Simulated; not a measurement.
LaHg2: phonon calculation (part 1 of 3)

System: LaHg2 (3 atoms in the cell).
Method: DFT PBE, scalar-relativistic, plane waves, PAW, no spin polarisation.

The structure derives from an entry of the Crystallography Open Database. It belongs to a series of runs on one base structure; here: electron-phonon coupling, resistivity and closed forms of Tc.

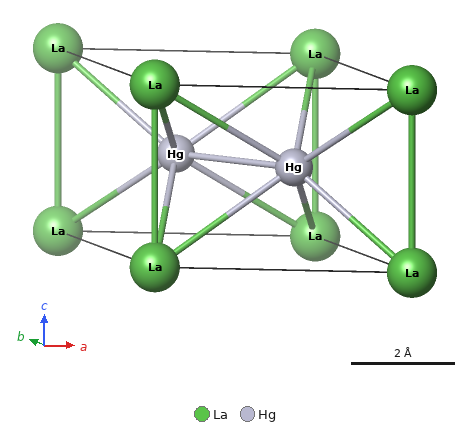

The structure (ball-and-stick view of the cell of the calculation, seen slightly off an axis). An atom can appear more than once, as a periodic image.

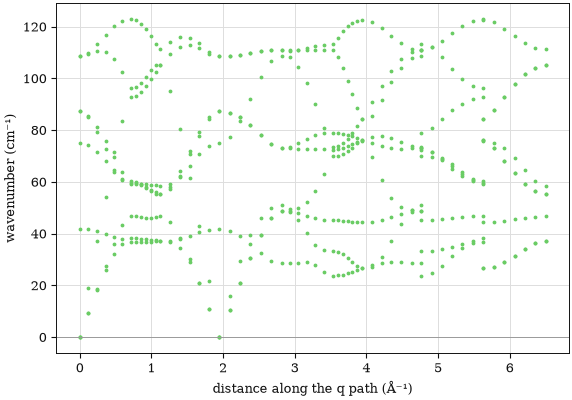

Phonon frequencies along the path of the input (imaginary ones negative). The highest is 123 cm⁻¹; no branch is clearly imaginary on this path.

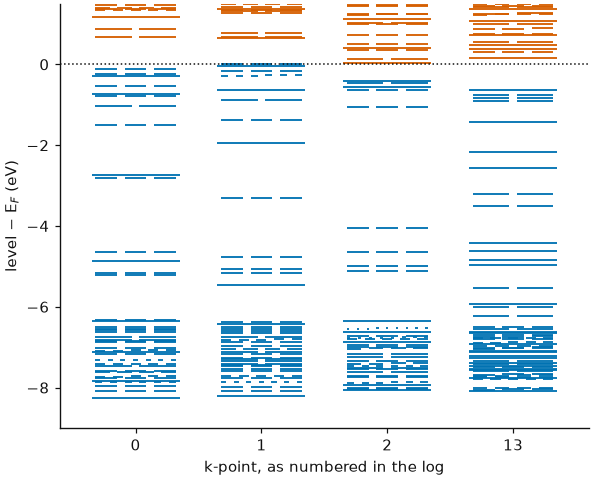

Kohn–Sham levels near the Fermi level (dotted) at the few k-points that the log prints; levels within 0.02 eV of each other stand side by side. The system is metallic on the full mesh.

The input that produced these results follows, with the program's output.

Input
```yaml
crystal:
  lattice:
    - [5.0876975625, 0.0, 0.0]
    - [-2.5438487812, 4.4060753359, 0.0]
    - [0.0, 0.0, 3.6159184041]
  atoms:
    - { symbol: La, position: [0.0, 0.0, 0.0] }
    - { symbol: Hg, position: [0.3333333333, 0.6666666667, 0.4995087435] }
    - { symbol: Hg, position: [0.6666666667, 0.3333333333, 0.5004912565] }
basis:
  ecutwfc: 420
  ecutrho_ratio: 4
kpoints:
  mp_grid: { grid: [8, 8, 10] }
hamiltonian:
  xc: pbe
scf:
  occupations: { method: methfessel_paxton, width: 0.2 }
output: {}
phonons:
  supercell: [2, 2, 2]
  qpath:
    path:
      - [[0.0, 0.0, 0.0], [0.5, 0.0, 0.0], [0.33333333, 0.33333333, 0.0], [0.0, 0.0, 0.0], [0.0, 0.0, 0.5], [0.5, 0.0, 0.5], [0.33333333, 0.33333333, 0.5], [0.0, 0.0, 0.5]]
      - [[0.5, 0.0, 0.5], [0.5, 0.0, 0.0]]
      - [[0.33333333, 0.33333333, 0.5], [0.33333333, 0.33333333, 0.0]]
    npoints: 6
  electrical_resistivity: { mesh: [16, 16, 20], temperatures: [50, 100, 200, 300, 500] }
  superconductivity: { mesh: [16, 16, 20], eliashberg_equations: false }
```

Command:
```bash
dft run input.yaml --threads 8 --pin off --max-ram 15360MiB --backend cpu --events-out ev --progress --plain --runs-dir out
```

Log
```
Engine: dft, x86_64-unknown-linux-gnu
Pseudopotentials: kind: paw
Pseudopotential: La, paw, valence charge 11, recommended cutoff 420 eV (normal), La.paw
Pseudopotential: Hg, paw, valence charge 20, recommended cutoff 420 eV (normal), Hg.paw
Functional definition: PBE
  parameter kappa = 0.804
  parameter beta = 0.06672455060314922
  exchange = pbe_x(kappa = kappa, mu = beta*pi^2/3)
  correlation = pbe_c(beta = beta)
Crystal: 24 atoms, lattice volume = 648.458 Å³
Basis set: ecut = 420 eV, 12625 PW (Γ), exchange–correlation on 144×144×100 points (8 copies of the dense FFT grid, shifted against one another)
Bands: 248, of which v1, the nominal top of the filled ones, is band 204 counted from 1 (203 counted from 0)
Symmetry: 96 space group operations
k-points: 14 of 80
Non-local potential: La, projectors of the file, l = 0: 3, l = 1: 2, l = 2: 2, l = 3: 3
Non-local potential: Hg, projectors of the file, l = 0: 3, l = 1: 2, l = 2: 2, l = 3: 1
PAW form: soft (Blöchl's): semilocal exchange-correlation on the pseudo side does not see the compensation charge
PAW one-centre angular grid: La, 590 points (default); XC on 64 Gauss nodes
PAW one-centre angular grid: Hg, 590 points (default); XC on 64 Gauss nodes
Initial density: handed on by an earlier stage of this run
Initial wavefunctions: those handed on with the density
Functional: x = pbe(κ = 0.804, μ = 0.2195149727645171), c = pbe(β = 0.06672455060314922)
SCF iter   1: F=—  HF=-271028.050358 eV  |F-HF|=—  |Δ(HF+E_count)|=         —  Δρ=2.76e-8  dr2=4.84e-12  ethr=1.00e-12  ⟨swp⟩=3.0  Hψ=8930  notcnv=0
preconditioner: auto → Kerker (q_TF=auto, 2.526 Å⁻¹)  [metal: Δε(μ)=0.002 eV  Ē_g=9.293 eV  σ=0.200 eV  W_gap=0.01  n_scr=154 (ndim 8)  ℏωp=23.7 eV  f_vac=0.000  D(μ)=17.79/eV (n_scr^D=124)]
SCF iter   2: F=-271028.050358 eV  HF=-271028.050358 eV  |F-HF|=1.75e-10  |Δ(HF+E_count)|=  1.16e-10  S|Δr|=    0.00e0  Δρ=1.90e-8  dr2=2.54e-12  ethr=1.00e-12  ⟨swp⟩=2.9  Hψ=6517  notcnv=0
SCF 1 converged in 2 iterations: F = -271028.050358 eV  dr2 = 2.54e-12
  greatest PAW one-centre occupation: 1.000 electrons in one spin orbital (limit 2), on the Hg atom at site 23 (counted from 0), in its partial waves of l = 0
phonons: the bands overlap, so this run is a metal and interpolates without the dipole-dipole term. If the crystal is really an insulator or semiconductor, its LO-TO splitting is missing
Symmetry: 2 space group operations
k-points: 27 of 80 (time reversal used)
iter 1 solved again at ethr=1.25e-8 eV; its pass at ethr=3.10e-3 eV (dr2=5.10e-5 eV) is discarded
SCF iter   1: F=—  HF=-271028.050951 eV  |F-HF|=—  |Δ(HF+E_count)|=         —  Δρ=4.16e-5  dr2=6.17e-5  ethr=1.25e-8  ⟨swp⟩=2.8  Hψ=23439  notcnv=0  defer=29
SCF iter   2: F=—  HF=-271028.051133 eV  |F-HF|=—  |Δ(HF+E_count)|=   1.82e-4  S|Δr|=    0.00e0  Δρ=2.53e-5  dr2=2.79e-5  ethr=1.25e-8  ⟨swp⟩=1.9  Hψ=6491  notcnv=0  defer=29
SCF iter   3: F=—  HF=-271028.050349 eV  |F-HF|=—  |Δ(HF+E_count)|=   7.84e-4  S|Δr|=    0.00e0  Δρ=5.58e-6  dr2=1.11e-6  ethr=6.85e-9  ⟨swp⟩=2.1  Hψ=9642  notcnv=0  defer=29
SCF iter   4: F=—  HF=-271028.050349 eV  |F-HF|=—  |Δ(HF+E_count)|=   1.94e-7  S|Δr|=    0.00e0  Δρ=1.90e-6  dr2=3.18e-8  ethr=2.72e-10  ⟨swp⟩=2.4  Hψ=10259  notcnv=0  defer=29
SCF iter   5: F=—  HF=-271028.050349 eV  |F-HF|=—  |Δ(HF+E_count)|=  5.82e-11  S|Δr|=    0.00e0  Δρ=6.20e-7  dr2=4.42e-9  ethr=7.80e-12  ⟨swp⟩=2.4  Hψ=11937  notcnv=0  defer=29
SCF iter   6: F=—  HF=-271028.050349 eV  |F-HF|=—  |Δ(HF+E_count)|=  3.49e-10  S|Δr|=    0.00e0  Δρ=2.28e-7  dr2=7.64e-10  ethr=1.08e-12  ⟨swp⟩=2.3  Hψ=10720  notcnv=0  defer=29
SCF iter   7: F=—  HF=-271028.050349 eV  |F-HF|=—  |Δ(HF+E_count)|=    0.00e0  S|Δr|=    0.00e0  Δρ=6.42e-8  dr2=7.77e-11  ethr=1.00e-12  ⟨swp⟩=1.4  Hψ=6334  notcnv=0  defer=29
SCF iter   8: F=—  HF=-271028.050349 eV  |F-HF|=—  |Δ(HF+E_count)|=  5.82e-11  S|Δr|=    0.00e0  Δρ=2.18e-8  dr2=6.40e-12  ethr=1.00e-12  ⟨swp⟩=1.0  Hψ=6290  notcnv=0  defer=29
SCF iter   9: F=-271028.050349 eV  HF=-271028.050349 eV  |F-HF|=5.82e-11  |Δ(HF+E_count)|=  5.82e-11  S|Δr|=    0.00e0  Δρ=6.78e-9  dr2=8.78e-13  ethr=1.00e-12  ⟨swp⟩=7.0  Hψ=32786  notcnv=0
SCF 2 converged in 9 iterations: F = -271028.050349 eV  dr2 = 8.78e-13
  greatest PAW one-centre occupation: 1.000 electrons in one spin orbital (limit 2), on the Hg atom at site 1 (counted from 0), in its partial waves of l = 0
iter 1 solved again at ethr=6.27e-8 eV; its pass at ethr=3.10e-3 eV (dr2=2.56e-4 eV) is discarded
SCF iter   1: F=—  HF=-271028.050944 eV  |F-HF|=—  |Δ(HF+E_count)|=         —  Δρ=3.93e-5  dr2=1.84e-5  ethr=6.27e-8  ⟨swp⟩=2.1  Hψ=23750  notcnv=0  defer=29
SCF iter   2: F=—  HF=-271028.050351 eV  |F-HF|=—  |Δ(HF+E_count)|=   5.93e-4  S|Δr|=    0.00e0  Δρ=2.21e-5  dr2=6.09e-6  ethr=4.52e-9  ⟨swp⟩=2.0  Hψ=11343  notcnv=0  defer=29
SCF iter   3: F=—  HF=-271028.050350 eV  |F-HF|=—  |Δ(HF+E_count)|=   1.37e-6  S|Δr|=    0.00e0  Δρ=4.23e-6  dr2=1.90e-7  ethr=1.49e-9  ⟨swp⟩=2.1  Hψ=10443  notcnv=0  defer=29
SCF iter   4: F=—  HF=-271028.050349 eV  |F-HF|=—  |Δ(HF+E_count)|=   2.04e-8  S|Δr|=    0.00e0  Δρ=1.35e-6  dr2=3.09e-8  ethr=4.64e-11  ⟨swp⟩=2.1  Hψ=10075  notcnv=0  defer=29
SCF iter   5: F=—  HF=-271028.050349 eV  |F-HF|=—  |Δ(HF+E_count)|=   3.55e-9  S|Δr|=    0.00e0  Δρ=4.86e-7  dr2=4.59e-9  ethr=7.58e-12  ⟨swp⟩=2.1  Hψ=10569  notcnv=0  defer=29
SCF iter   6: F=—  HF=-271028.050349 eV  |F-HF|=—  |Δ(HF+E_count)|=  5.24e-10  S|Δr|=    0.00e0  Δρ=1.89e-7  dr2=3.51e-10  ethr=1.12e-12  ⟨swp⟩=2.3  Hψ=10135  notcnv=0  defer=29
SCF iter   7: F=—  HF=-271028.050349 eV  |F-HF|=—  |Δ(HF+E_count)|=    0.00e0  S|Δr|=    0.00e0  Δρ=5.19e-8  dr2=3.04e-11  ethr=1.00e-12  ⟨swp⟩=1.1  Hψ=6485  notcnv=0  defer=29
SCF iter   8: F=-271028.050349 eV  HF=-271028.050349 eV  |F-HF|=0.00e0  |Δ(HF+E_count)|=  5.82e-11  S|Δr|=    0.00e0  Δρ=1.84e-8  dr2=3.94e-12  ethr=1.00e-12  ⟨swp⟩=7.2  Hψ=36333  notcnv=0
SCF 3 converged in 8 iterations: F = -271028.050349 eV  dr2 = 3.94e-12
  greatest PAW one-centre occupation: 1.000 electrons in one spin orbital (limit 2), on the Hg atom at site 8 (counted from 0), in its partial waves of l = 0
iter 1 solved again at ethr=1.00e-12 eV; its pass at ethr=3.10e-3 eV (dr2=4.01e-9 eV) is discarded
SCF iter   1: F=—  HF=-271028.050153 eV  |F-HF|=—  |Δ(HF+E_count)|=         —  Δρ=5.92e-7  dr2=6.48e-10  ethr=1.00e-12  ⟨swp⟩=3.0  Hψ=26996  notcnv=0
SCF iter   2: F=—  HF=-271028.050343 eV  |F-HF|=—  |Δ(HF+E_count)|=   1.90e-4  S|Δr|=    0.00e0  Δρ=2.84e-7  dr2=1.60e-10  ethr=1.00e-12  ⟨swp⟩=3.1  Hψ=15072  notcnv=0
SCF iter   3: F=—  HF=-271028.050343 eV  |F-HF|=—  |Δ(HF+E_count)|=    0.00e0  S|Δr|=    0.00e0  Δρ=1.88e-7  dr2=7.17e-11  ethr=1.00e-12  ⟨swp⟩=1.0  Hψ=6290  notcnv=0
SCF iter   4: F=-271028.050343 eV  HF=-271028.050343 eV  |F-HF|=0.00e0  |Δ(HF+E_count)|=  1.16e-10  S|Δr|=    0.00e0  Δρ=1.69e-8  dr2=1.49e-12  ethr=1.00e-12  ⟨swp⟩=6.0  Hψ=37946  notcnv=0
SCF 4 converged in 4 iterations: F = -271028.050343 eV  dr2 = 1.49e-12
  greatest PAW one-centre occupation: 1.000 electrons in one spin orbital (limit 2), on the Hg atom at site 14 (counted from 0), in its partial waves of l = 0
Crystal: 3 atoms, lattice volume = 81.057 Å³
Basis set: ecut = 420 eV, 1579 PW (Γ), exchange–correlation on 72×72×50 points (8 copies of the dense FFT grid, shifted against one another)
Bands: 31, of which v1, the nominal top of the filled ones, is band 26 counted from 1 (25 counted from 0)
Symmetry: 12 space group operations
k-points: 80 of 640
Initial density: superposition of atomic densities (neutral atoms: chi_scale 0, normalization atom), corrected by the library's trained network
Initial wavefunctions: pseudopotential atomic-orbital guess
SCF iter   1: F=—  HF=-33878.509220 eV  |F-HF|=—  |Δ(HF+E_count)|=         —  Δρ=3.00e-3  dr2=1.70e-2  ethr=1.77e-3  ⟨swp⟩=4.6  Hψ=8157  notcnv=0
preconditioner: auto → Kerker (q_TF=auto, 2.526 Å⁻¹)  [metal: Δε(μ)=0.011 eV  Ē_g=9.320 eV  σ=0.200 eV  W_gap=0.05  n_scr=26 (ndim 8)  ℏωp=23.7 eV  f_vac=0.000  D(μ)=2.22/eV (n_scr^D=8)]
SCF iter   2: F=—  HF=-33878.507705 eV  |F-HF|=—  |Δ(HF+E_count)|=   1.51e-3  S|Δr|=    0.00e0  Δρ=1.77e-3  dr2=6.49e-3  ethr=3.34e-5  ⟨swp⟩=2.2  Hψ=4172  notcnv=0
SCF iter   3: F=—  HF=-33878.506292 eV  |F-HF|=—  |Δ(HF+E_count)|=   1.41e-3  S|Δr|=    0.00e0  Δρ=3.22e-4  dr2=1.44e-4  ethr=1.27e-5  ⟨swp⟩=2.0  Hψ=2747  notcnv=0
SCF iter   4: F=—  HF=-33878.506274 eV  |F-HF|=—  |Δ(HF+E_count)|=   1.79e-5  S|Δr|=    0.00e0  Δρ=1.16e-4  dr2=1.54e-5  ethr=2.83e-7  ⟨swp⟩=2.2  Hψ=4318  notcnv=0
SCF iter   5: F=—  HF=-33878.506297 eV  |F-HF|=—  |Δ(HF+E_count)|=   2.34e-5  S|Δr|=    0.00e0  Δρ=3.85e-5  dr2=9.66e-7  ethr=3.02e-8  ⟨swp⟩=2.1  Hψ=4000  notcnv=0
SCF iter   6: F=—  HF=-33878.506295 eV  |F-HF|=—  |Δ(HF+E_count)|=   2.63e-6  S|Δr|=    0.00e0  Δρ=8.32e-6  dr2=6.94e-8  ethr=1.89e-9  ⟨swp⟩=2.0  Hψ=4282  notcnv=0
SCF iter   7: F=—  HF=-33878.506295 eV  |F-HF|=—  |Δ(HF+E_count)|=   1.24e-8  S|Δr|=    0.00e0  Δρ=2.02e-6  dr2=2.55e-9  ethr=1.36e-10  ⟨swp⟩=2.0  Hψ=3956  notcnv=0
SCF iter   8: F=—  HF=-33878.506295 eV  |F-HF|=—  |Δ(HF+E_count)|=   1.19e-9  S|Δr|=    0.00e0  Δρ=5.49e-7  dr2=3.23e-10  ethr=4.99e-12  ⟨swp⟩=2.0  Hψ=4393  notcnv=0
SCF iter   9: F=-33878.506295 eV  HF=-33878.506295 eV  |F-HF|=0.00e0  |Δ(HF+E_count)|=  7.28e-11  S|Δr|=    0.00e0  Δρ=1.29e-7  dr2=1.33e-11  ethr=1.00e-12  ⟨swp⟩=3.0  Hψ=6891  notcnv=0
SCF 5 converged in 9 iterations: F = -33878.506295 eV  dr2 = 1.33e-11
  greatest PAW one-centre occupation: 1.000 electrons in one spin orbital (limit 2), on the Hg atom at site 2 (counted from 0), in its partial waves of l = 0
NSCF: frozen V_eff on 519 k-points
SCF converged after 2 iterations
Stability not checked: this state was not tested for a lower state beside it, because cold or Methfessel-Paxton smearing, or corrected tetrahedra, fill the levels in a way that the test cannot read (fill_not_monotonic; see scf.lower_state_search)
Free energy (F): -271028.050358 eV
Harris-Foulkes:  -271028.050358 eV  (|F-HF|=1.75e-10)
Internal energy: -271028.054821 eV  (E = F + TS)
E sigma→0 (E₀):  -271028.051474 eV
Entropy (-TS):   0.004462 eV (0.186 meV/atom)
Fermi energy:    14.086350 eV
--- Per-component energies (eV) ---
  E_band       = -6720.608438
  E_kinetic    = 11190.429170
  E_local      = -49239.384562  (includes V_loc(G=0)·N_el)
  E_nonlocal   = 1890.919596
  E_hartree    = 21189.382178
  E_xc         = -4654.202660
  E_vxc        = -5395.014176  (∫ρ·V_xc dr)
  E_paw        = -202424.493844  (= ΣΔE_a)
  E_vpaw       = -7546.338026  (= ΣTr[D̂ρ^β])
  E_aug_tail   = 0.015124  (compensation charges beyond the density's cutoff)
  E_ewald      = -48980.719823
  E_smearing   = 0.004462  (= −TS)
  E_closure    = 0.000000  (closes the sum)
  Σ components = -271028.050358   (vs F -271028.050358, Δ=0.00e0)
--- Forces (eV/Å), atoms counted from 1 ---
  atom   1  La     0.00000000     0.00000000    -0.00000000
  atom   2  Hg    -0.00000000     0.00000000     0.00230854
  atom   3  Hg     0.00000000    -0.00000000    -0.00230854
  atom   4  La     0.00000000     0.00000000    -0.00000000
  atom   5  Hg    -0.00000000     0.00000000     0.00230854
  atom   6  Hg     0.00000000    -0.00000000    -0.00230854
  atom   7  La     0.00000000     0.00000000    -0.00000000
  atom   8  Hg    -0.00000000     0.00000000     0.00230854
  atom   9  Hg     0.00000000    -0.00000000    -0.00230854
  atom  10  La     0.00000000     0.00000000    -0.00000000
  atom  11  Hg    -0.00000000     0.00000000     0.00230854
  atom  12  Hg     0.00000000    -0.00000000    -0.00230854
  atom  13  La     0.00000000    -0.00000000    -0.00000000
  atom  14  Hg    -0.00000000     0.00000000     0.00230854
  atom  15  Hg     0.00000000    -0.00000000    -0.00230854
  atom  16  La     0.00000000    -0.00000000    -0.00000000
  atom  17  Hg    -0.00000000     0.00000000     0.00230854
  atom  18  Hg     0.00000000    -0.00000000    -0.00230854
  atom  19  La     0.00000000    -0.00000000    -0.00000000
  atom  20  Hg    -0.00000000     0.00000000     0.00230854
  atom  21  Hg     0.00000000    -0.00000000    -0.00230854
  atom  22  La     0.00000000    -0.00000000    -0.00000000
  atom  23  Hg    -0.00000000     0.00000000     0.00230854
  atom  24  Hg     0.00000000    -0.00000000    -0.00230854
  max |Σ_I F_I| component: 2.66e-17 eV/Å
--- Band table (eV; the first three rows and the last of 14) ---
```

Time and hardware: the PBE phonon run behind this took 4.6 min of wall time on 8 threads of Intel Xeon Platinum 8259CL (Skylake/Cascade Lake), with a peak memory of 7.8 GiB. The host was shared, so the time is rough. The program was a development build.
